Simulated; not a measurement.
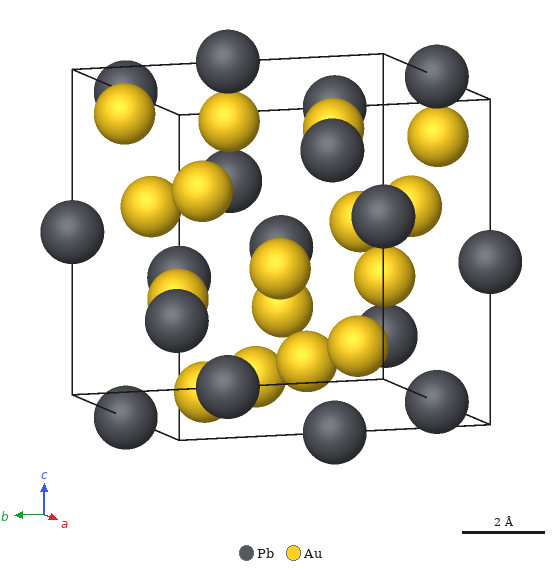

Reference structure: crystalline PbAu₂ (built on the PbAu2-type type). The picture is a spheres-only view of the conventional cell (4 times the calculation's cell), seen from a free direction. Lengths and directions refer to the drawn axes.

Theory: DFT PBE, scalar-relativistic, plane waves, PAW. (plane-wave cutoff 420 eV; k-point mesh 6 × 6 × 6; occupations gaussian; smearing width 0.05 eV; no spin polarisation)

Change: The cell is strained by +2.6 % along [1 −1 0], +0.2 % along [3 3 −2], −1.7 % along [1 1 3] (volume +1.1 %) and atoms are displaced by up to 0.08 Å (root mean square over those that move 0.05 Å) relative to the cell: Au5 0.08 Å along [1 2 −3], Pb1 0.06 Å roughly along [0 1 1]. No relaxation follows.

Input file:
```yaml
crystal:
  lattice:
    - [-0.0815051486, 4.0879632155, 3.982128197]
    - [4.0790989152, -0.0739912735, 3.9746143219]
    - [4.0492926779, 4.0506431032, -0.0441850363]
  atoms:
    - { symbol: Pb, position: [0.5100166699, 0.4995119574, 0.5014834391] }
    - { symbol: Pb, position: [0.7466558294, 0.7483290791, 0.7489664989] }
    - { symbol: Au, position: [0.1216010693, 0.1375638478, 0.1124152146] }
    - { symbol: Au, position: [0.6203351343, 0.1281099941, 0.1238713043] }
    - { symbol: Au, position: [0.1205532235, 0.1152671158, 0.6404503767] }
    - { symbol: Au, position: [0.1308380737, 0.6212180058, 0.1228131665] }
basis:
  ecutwfc: 420
  ecutrho_ratio: 4
kpoints:
  mp_grid: { grid: [6, 6, 6] }
hamiltonian:
  xc: pbe
scf:
  occupations: { method: gaussian, width: 0.05 }
output:
  forces: true
  stress: true
  eigenvalues: true
```

Command:
```bash
dft run input.yaml --threads 4 --pin off --max-ram 7168MiB --backend cpu --events-out ev --progress --plain --runs-dir out
```

> Predict the response.

Among the bonded contacts that change: Au–Pb 3.363 → 3.301 to 3.528 Å, Au–Au 2.868 → 2.771 to 2.994 Å, Pb–Pb 3.512 → 3.389 to 3.625 Å. The space group (tolerance 0.01 Å) goes from Fd-3m (No. 227) to P1 (No. 1). The energy rises by 11.4 meV per atom. Pressure: 0.1 GPa before, −0.4 GPa after. The principal stresses (compression positive) are 0.7 GPa roughly along [1 1 1], −0.5 GPa roughly along [1 2 −2], −1.5 GPa roughly along [1 −1 0]. The largest force is 0.68 eV/Å, on Au5, along [−3 −3 2]. The forces mostly point back along the displacements (cosine −0.78).

Drawn alike, the variant:

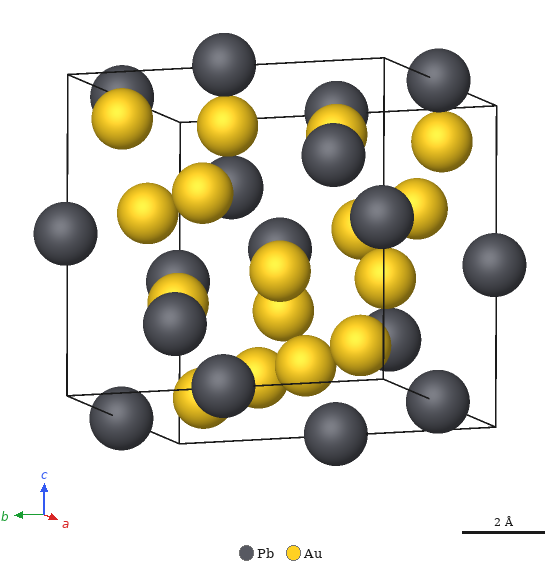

Cost: of two timed runs behind this (PBE single point; inputs of 6 atoms), the shorter took 1.7 s of wall time and the longer 18 s, on 4 threads of Arm Neoverse V2. The hosts were shared, so the times are rough. The program was a development build.
